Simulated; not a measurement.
System: O vacancy in MgO.

The given structure:
```
CELL_PARAMETERS angstrom
0.00000 2.12680 2.12680
2.12680 0.00000 2.12680
2.12680 2.12680 0.00000
ATOMIC_POSITIONS crystal
Mg 0.00000 0.00000 0.00000
O 0.50000 0.50000 0.50000
```

How it was computed, with an electronic-structure code: plane-wave DFT with PAW datasets, no spin-orbit coupling: charge states of a defect in a supercell, each relaxed, energies with the Fermi level at the host's valence band top, point-charge and alignment terms added, levels over that top; states with a carrier in a band of the host get no energy and no level, and a charge is named only where none of them lies lower; host gap over the whole zone. Level: PBE.

host atoms in supercell 32; wave cutoff 420 eV; k mesh 2×2×2; k shift (0.5, 0.5, 0.5) (mesh steps); xc grid 2; gaussian smearing 0.02 eV; start displacement 0.03 Å; electrons started on no chosen atoms; host gap 4.462 eV.

Describe the result: the formation energy of each charge state against the Fermi level.

The stable charge changes at 1.42 eV (+2/+1) and 2.57 eV (+1/0) above the valence band top. Of the charges run, the lowest is +2 at the valence band top, +1 at mid-gap and 0 at the conduction band bottom, 4.46 eV higher. With the Fermi level at mid-gap the formation energy is 6.3 eV against the elements' standard states.

```json
{"charge": "+2", "formation energy with the Fermi level at the valence band top (eV)": "2.62"}
{"charge": "+1", "formation energy with the Fermi level at the valence band top (eV)": "4.04"}
{"charge": "0", "formation energy with the Fermi level at the valence band top (eV)": "6.61"}
```

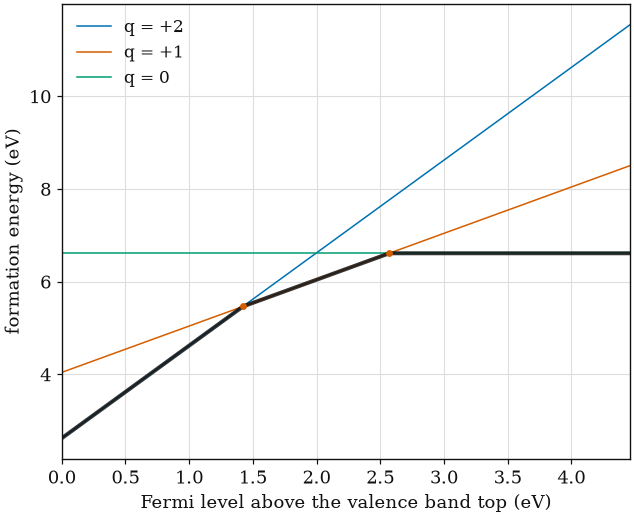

The thick line follows the lowest charge state; the axis spans the host's computed gap.

Caveats: net starting moment lost; potential alignment in doubt; random start near the defect, other minima possible; small supercell.

Wall times: PBE single point (32 atoms), 1.6 s; PBE relaxation (3 runs, 31 atoms), 38 to 41 s each. They ran on 8 threads of Arm Neoverse V2. Launch command: `dft run input.yaml --threads 8 --pin off --max-ram 16384MiB --backend cpu --events-out ev --progress --plain --runs-dir out`. Each time covers all that its run computed. The machines were shared with other jobs. The program was a development build.
